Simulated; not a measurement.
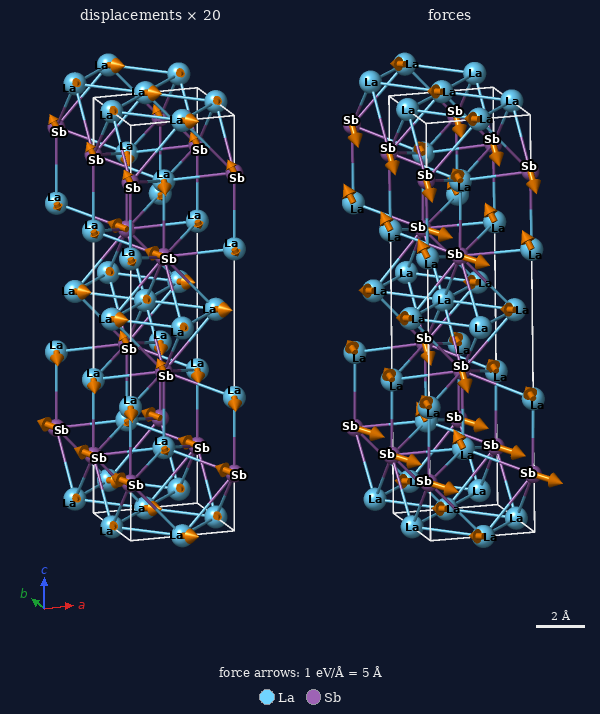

Left: solid La2Sb (built on the La2Sb-type type), with orange arrows for the displacements applied to it (without the part that the change of the cell carries along). Right: the displaced structure with the computed forces. Besides, the cell is strained by +1.4 % along [3 −1 −1], −0.7 % roughly along [3 −2 1], −1.5 % roughly along [1 2 0] (volume −0.7 %). A ball-and-stick model of the conventional cell (2 times the calculation's cell), repeated 1 × 2 × 1 with one cell outlined, seen slightly off an axis. Lengths and directions refer to the drawn axes.

These are results of DFT PBE, scalar-relativistic, plane waves, PAW, not measurements. Settings: plane-wave cutoff 420 eV; k-point mesh 8 × 8 × 8; occupations gaussian; smearing width 0.05 eV; no spin polarisation.

### How do the forces relate to the distortion?

Atoms are displaced by up to 0.06 Å (root mean square over those that move 0.04 Å) relative to the cell. No relaxation follows. Some distances before and after: La–Sb 3.427 → 3.370 to 3.508 Å, La–La 3.296 → 3.226 to 3.338 Å, La–Sb 3.339 → 3.328 to 3.401 Å, La–Sb 3.379 → 3.324 to 3.434 Å. The space group (tolerance 0.01 Å) goes from I4/mmm (No. 139) to P1 (No. 1). Energy change: +6.7 meV per atom. Pressure: 0.0 GPa before, 0.4 GPa after. The principal stresses (compression positive) are 1.1 GPa roughly along [2 3 0], 0.7 GPa along [3 −3 1], −0.7 GPa along [3 −1 −1]. The largest force is 0.3 eV/Å, on a Sb atom. The forces mostly point back along the displacements (cosine −0.91).

Wall times with 6 atoms in the input: PBE cell relaxation, 1.9 min; PBE single point, 2.1 min. They ran on 4 threads of AMD EPYC (Zen 3). Launch command: `dft run input.yaml --threads 4 --pin off --max-ram 8192MiB --backend cpu --events-out ev --progress --plain --runs-dir out`. Each time covers all that its run computed. The hosts were shared, so the times are rough. The program was a development build.
